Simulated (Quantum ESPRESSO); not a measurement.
Cu: single-point calculation

Cu (P1, 4 atoms in the cell), computed with Kohn-Sham DFT of a periodic cell, PBE, SSSP 1.3 efficiency PBE, no spin polarisation (Quantum ESPRESSO 7.5).

The structure derives from a Materials Project entry.

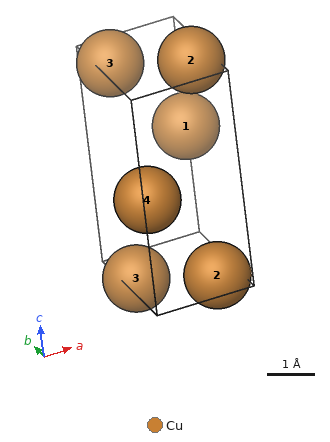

*The structure (spheres-only view of the cell of the calculation, set on other vectors, seen slightly off an axis; atoms are numbered from 1 in the order of the input). An atom can appear more than once, as a periodic image.*

## Input
```
&CONTROL
  calculation = 'scf'
  prefix = 'pwscf'
  outdir = './tmp'
  pseudo_dir = './pseudo'
  tprnfor = .true.
  tstress = .true.
  disk_io = 'low'
/
&SYSTEM
  ibrav = 0
  nat = 4
  ntyp = 1
  ecutwfc = 55
  ecutrho = 440
  nbnd = 31
  occupations = 'smearing'
  smearing = 'fd'
  degauss = 0.00367493
/
&ELECTRONS
  conv_thr = 8d-10
  electron_maxstep = 120
  mixing_beta = 0.5
/
ATOMIC_SPECIES
Cu    63.5460 Cu.paw.z_11.ld1.psl.v1.0.0-low.upf
CELL_PARAMETERS angstrom
   2.4369273800    0.0000000000    0.0000000000
   1.2184636900    3.9763780100   -2.4754955200
   1.2184636900    3.9763780100    2.4754955200
ATOMIC_POSITIONS crystal
Cu     0.2643640700    0.1911357100    0.4467561100
Cu     0.0224825400    0.7619766400    0.9774166700
Cu     0.9107827100    0.2431711500    0.0453009400
Cu     0.8023706800    0.8037165000    0.5305262800
K_POINTS automatic
11 6 6 0 0 0
```

## File pp_density.in
```
&INPUTPP
  prefix = 'pwscf'
  outdir = './tmp'
  filplot = 'density.dat'
  plot_num = 0
/
&PLOT
  nfile = 1
  filepp(1) = 'density.dat'
  iflag = 3
  output_format = 6
  fileout = 'density.cube'
/
```

## File pp_potential.in
```
&INPUTPP
  prefix = 'pwscf'
  outdir = './tmp'
  filplot = 'potential.dat'
  plot_num = 11
/
&PLOT
  nfile = 1
  filepp(1) = 'potential.dat'
  iflag = 3
  output_format = 6
  fileout = 'potential.cube'
/
```

Hardware: 1 thread of Intel Xeon (Sapphire Rapids), 16 GiB of memory available, shared host.

Launched with:
```bash
OMP_NUM_THREADS=1 pw.x -in pw.in > pw.out
OMP_NUM_THREADS=1 pp.x -in pp_density.in > pp_density.out
OMP_NUM_THREADS=1 pp.x -in pp_potential.in > pp_potential.out
```

## What the program printed
```
This program is part of the open-source Quantum ESPRESSO suite
     for quantum simulation of materials; please cite
         "P. Giannozzi et al., J. Phys.:Condens. Matter 21 395502 (2009);
         "P. Giannozzi et al., J. Phys.:Condens. Matter 29 465901 (2017);
         "P. Giannozzi et al., J. Chem. Phys. 152 154105 (2020);
          URL
     in publications or presentations arising from this work. More details at

     file Cu.paw.z_11.ld1.psl.v1.0.0-low.upf: wavefunction(s)  4S 3D renormalized

     G-vector sticks info
     --------------------
     sticks:   dense  smooth     PW     G-vecs:    dense   smooth      PW
     Sum        1433     715    225                50511    17843    3089

     Using Slab Decomposition

     bravais-lattice index     =            0
     lattice parameter (alat)  =       4.6051  a.u.
     unit-cell volume          =     323.7569 (a.u.)^3
     number of atoms/cell      =            4
     number of atomic types    =            1
     number of electrons       =        44.00
     number of Kohn-Sham states=           31
     kinetic-energy cutoff     =      55.0000  Ry
     charge density cutoff     =     440.0000  Ry
     scf convergence threshold =      8.0E-10
     mixing beta               =       0.5000
     number of iterations used =            8  plain     mixing
     Exchange-correlation= SLA  PW   PBX  PBC
                           (   1   4   3   4   0   0   0)

     celldm(1)=   4.605125  celldm(2)=   0.000000  celldm(3)=   0.000000
     celldm(4)=   0.000000  celldm(5)=   0.000000  celldm(6)=   0.000000

     crystal axes: (cart. coord. in units of alat)
               a(1) = (   1.000000   0.000000   0.000000 )
               a(2) = (   0.500000   1.631718  -1.015827 )
               a(3) = (   0.500000   1.631718   1.015827 )

     reciprocal axes: (cart. coord. in units 2 pi/alat)
               b(1) = (  1.000000 -0.306426  0.000000 )
               b(2) = (  0.000000  0.306426 -0.492210 )
               b(3) = ( -0.000000  0.306426  0.492210 )

     PseudoPot. # 1 for Cu read from file:
     Cu.paw.z_11.ld1.psl.v1.0.0-low.upf
     Pseudo is Projector augmented-wave + core cor, Zval = 11.0
     Generated using &quot;atomic&quot; code by A. Dal Corso  v.6.3MaX
     Shape of augmentation charge: PSQ
     Using radial grid of 1199 points,  6 beta functions with:
                l(1) =   0
                l(2) =   0
                l(3) =   1
                l(4) =   1
                l(5) =   2
                l(6) =   2
     Q(r) pseudized with 0 coefficients

     atomic species   valence    mass     pseudopotential
     Cu               11.00    63.54600     Cu( 1.00)

     No symmetry found

   Cartesian axes

     site n.     atom                  positions (alat units)
         1        Cu     tau(   1) = (   0.5833100   1.0408595   0.2596660  )
         2        Cu     tau(   2) = (   0.8921792   2.8381992   0.2188497  )
         3        Cu     tau(   3) = (   1.0550188   0.4707051  -0.2010018  )
         4        Cu     tau(   4) = (   1.4694921   2.1771078  -0.2775139  )

     number of k points=   380  Fermi-Dirac smearing, width (Ry)=  0.0037

     Number of k-points >= 100: set verbosity='high' to print them.

     Dense  grid:    50511 G-vectors     FFT dimensions: (  32,  64,  64)

     Smooth grid:    17843 G-vectors     FFT dimensions: (  24,  45,  45)

     Initial potential from superposition of free atoms

     starting charge      43.9991, renormalised to      44.0000
     Starting wfcs are   36 randomized atomic wfcs

     Self-consistent Calculation

     iteration #  1     ecut=    55.00 Ry     beta= 0.50
     Davidson diagonalization with overlap
     ethr =  1.00E-02,  avg # of iterations =  4.6

     Threshold (ethr) on eigenvalues was too large:
     Diagonalizing with lowered threshold

     Davidson diagonalization with overlap
     ethr =  4.18E-04,  avg # of iterations =  1.5

     total energy              =    -852.07763545 Ry
     estimated scf accuracy    <       0.20256395 Ry

     iteration #  2     ecut=    55.00 Ry     beta= 0.50
     Davidson diagonalization with overlap
     ethr =  4.60E-04,  avg # of iterations =  2.0

     total energy              =    -852.11350433 Ry
     estimated scf accuracy    <       0.18055137 Ry

     iteration #  3     ecut=    55.00 Ry     beta= 0.50
     Davidson diagonalization with overlap
     ethr =  4.10E-04,  avg # of iterations =  2.0

     total energy              =    -852.14420359 Ry
     estimated scf accuracy    <       0.03271350 Ry

     iteration #  4     ecut=    55.00 Ry     beta= 0.50
     Davidson diagonalization with overlap
     ethr =  7.43E-05,  avg # of iterations =  2.7

     total energy              =    -852.14998133 Ry
     estimated scf accuracy    <       0.01111468 Ry

     iteration #  5     ecut=    55.00 Ry     beta= 0.50
     Davidson diagonalization with overlap
     ethr =  2.53E-05,  avg # of iterations =  2.8

     total energy              =    -852.15134851 Ry
     estimated scf accuracy    <       0.00024168 Ry

     iteration #  6     ecut=    55.00 Ry     beta= 0.50
     Davidson diagonalization with overlap
     c_bands:  1 eigenvalues not converged
     c_bands:  1 eigenvalues not converged
     c_bands:  1 eigenvalues not converged
     ethr =  5.49E-07,  avg # of iterations =  6.0

     total energy              =    -852.15133096 Ry
     estimated scf accuracy    <       0.00054892 Ry

     iteration #  7     ecut=    55.00 Ry     beta= 0.50
     Davidson diagonalization with overlap
     c_bands:  1 eigenvalues not converged
     ethr =  5.49E-07,  avg # of iterations =  2.1

     total energy              =    -852.15140322 Ry
     estimated scf accuracy    <       0.00003557 Ry

     iteration #  8     ecut=    55.00 Ry     beta= 0.50
     Davidson diagonalization with overlap
     ethr =  8.08E-08,  avg # of iterations =  1.0

     total energy              =    -852.15140675 Ry
     estimated scf accuracy    <       0.00000203 Ry

     iteration #  9     ecut=    55.00 Ry     beta= 0.50
     Davidson diagonalization with overlap
     ethr =  4.62E-09,  avg # of iterations =  2.1

     total energy              =    -852.15140714 Ry
     estimated scf accuracy    <       0.00000055 Ry

     iteration # 10     ecut=    55.00 Ry     beta= 0.50
     Davidson diagonalization with overlap
     ethr =  1.26E-09,  avg # of iterations =  1.7

     total energy              =    -852.15140723 Ry
     estimated scf accuracy    <       0.00000006 Ry

     iteration # 11     ecut=    55.00 Ry     beta= 0.50
     Davidson diagonalization with overlap
     ethr =  1.38E-10,  avg # of iterations =  2.4

     total energy              =    -852.15140725 Ry
     estimated scf accuracy    <          4.2E-09 Ry

     iteration # 12     ecut=    55.00 Ry     beta= 0.50
     Davidson diagonalization with overlap
     ethr =  9.45E-12,  avg # of iterations =  3.7

     End of self-consistent calculation

     Number of k-points >= 100: set verbosity='high' to print the bands.

     the Fermi energy is    12.4695 ev

!    total energy              =    -852.15140725 Ry
     total all-electron energy =    -13239.670472 Ry
     estimated scf accuracy    <          8.9E-11 Ry
     smearing contrib. (-TS)   =      -0.00083441 Ry
     internal energy E=F+TS    =    -852.15057283 Ry

     The total energy is F=E-TS. E is the sum of the following terms:
     one-electron contribution =    -150.31202074 Ry
     hartree contribution      =     141.03308118 Ry
     xc contribution           =    -178.83619377 Ry
     ewald contribution        =    -304.60871997 Ry
     one-center paw contrib.   =    -359.42671953 Ry

     convergence has been achieved in  12 iterations

     Forces acting on atoms (cartesian axes, Ry/au):

     atom    1 type  1   force =    -0.10325901    0.32505877   -0.11575146
     atom    2 type  1   force =     0.01087092    0.04894587    0.04866808
     atom    3 type  1   force =     0.01768473   -0.12169044   -0.13550396
     atom    4 type  1   force =     0.07470337   -0.25231420    0.20258735

     Total force =     0.527611     Total SCF correction =     0.000021

     Computing stress (Cartesian axis) and pressure

          total   stress  (Ry/bohr**3)                   (kbar)     P=      360.06
   0.00241834  -0.00051253   0.00048535          355.75      -75.40       71.40
  -0.00051253   0.00240606  -0.00038137          -75.40      353.94      -56.10
   0.00048535  -0.00038137   0.00251856           71.40      -56.10      370.49

=------------------------------------------------------------------------------=
   JOB DONE.
=------------------------------------------------------------------------------=
```

## File pp_density.out
```
This program is part of the open-source Quantum ESPRESSO suite
     for quantum simulation of materials; please cite
         "P. Giannozzi et al., J. Phys.:Condens. Matter 21 395502 (2009);
         "P. Giannozzi et al., J. Phys.:Condens. Matter 29 465901 (2017);
         "P. Giannozzi et al., J. Chem. Phys. 152 154105 (2020);
          URL
     in publications or presentations arising from this work. More details at

     ./tmp/pwscf.save/
     file Cu.paw.z_11.ld1.psl.v1.0.0-low.upf: wavefunction(s)  4S 3D renormalized

     IMPORTANT: XC functional enforced from input :
     Exchange-correlation= PBE
                           (   1   4   3   4   0   0   0)
     Any further DFT definition will be discarded
     Please, verify this is what you really want

     G-vector sticks info
     --------------------
     sticks:   dense  smooth     PW     G-vecs:    dense   smooth      PW
     Sum        1433     715    225                50511    17843    3089

     Using Slab Decomposition

     Calling punch_plot, plot_num =   0
     Writing data to file  density.dat
     Reading data from file  density.dat

     Writing data to be plotted to file density.cube
     Plot Type: 3D                     Output format: Gaussian cube

=------------------------------------------------------------------------------=
   JOB DONE.
=------------------------------------------------------------------------------=
```

## File pp_potential.out
```
This program is part of the open-source Quantum ESPRESSO suite
     for quantum simulation of materials; please cite
         "P. Giannozzi et al., J. Phys.:Condens. Matter 21 395502 (2009);
         "P. Giannozzi et al., J. Phys.:Condens. Matter 29 465901 (2017);
         "P. Giannozzi et al., J. Chem. Phys. 152 154105 (2020);
          URL
     in publications or presentations arising from this work. More details at

     ./tmp/pwscf.save/
     file Cu.paw.z_11.ld1.psl.v1.0.0-low.upf: wavefunction(s)  4S 3D renormalized

     IMPORTANT: XC functional enforced from input :
     Exchange-correlation= PBE
                           (   1   4   3   4   0   0   0)
     Any further DFT definition will be discarded
     Please, verify this is what you really want

     G-vector sticks info
     --------------------
     sticks:   dense  smooth     PW     G-vecs:    dense   smooth      PW
     Sum        1433     715    225                50511    17843    3089

     Using Slab Decomposition

     Calling punch_plot, plot_num =  11
     Writing data to file  potential.dat
     Reading data from file  potential.dat

     Writing data to be plotted to file potential.cube
     Plot Type: 3D                     Output format: Gaussian cube

=------------------------------------------------------------------------------=
   JOB DONE.
=------------------------------------------------------------------------------=
```

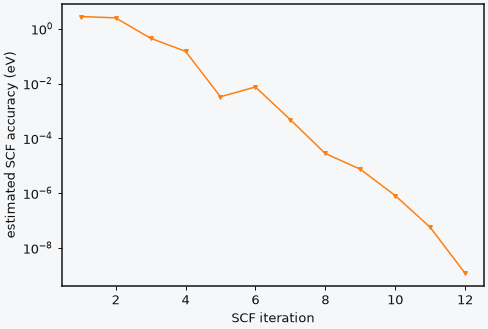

*Convergence of the self-consistent field: estimated SCF accuracy against the iteration.*

The field takes 12 iterations in all.

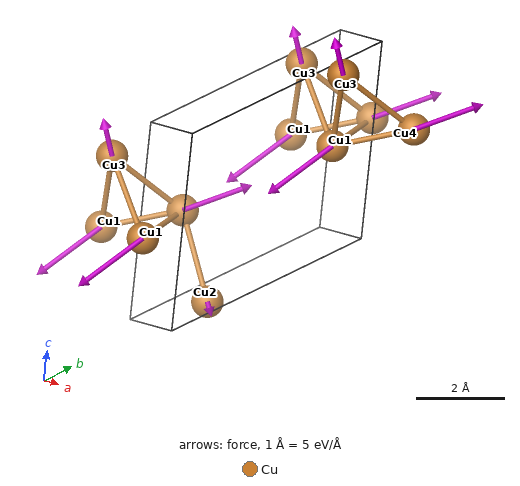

*Forces on the atoms as pink arrows (ball-and-stick view of the cell of the calculation, set on other vectors, seen slightly off an axis; bonded neighbours outside the cell are drawn too; atoms are numbered from 1 in the order of the input).*

The largest act on Cu1 (9.26 eV/Å); Cu4 (8.54 eV/Å); Cu3 (4.70 eV/Å). The geometry is not a stationary point of this energy.

## Results in brief

```csv
quantity,value
outcome,converged
space group (tolerance 0.01 Å),P1 (1)
electrons treated,44
free energy,−11594.1105 eV
gap on the k-point mesh,none (metallic)
pressure,36.01 GPa
largest force (length of the vector),9.260 eV/Å
wall time,6.8 min
peak memory,0.61 GiB
```

## Remarks

The cell is under a pressure of 36 GPa at this level, so it is not at its volume of zero pressure.
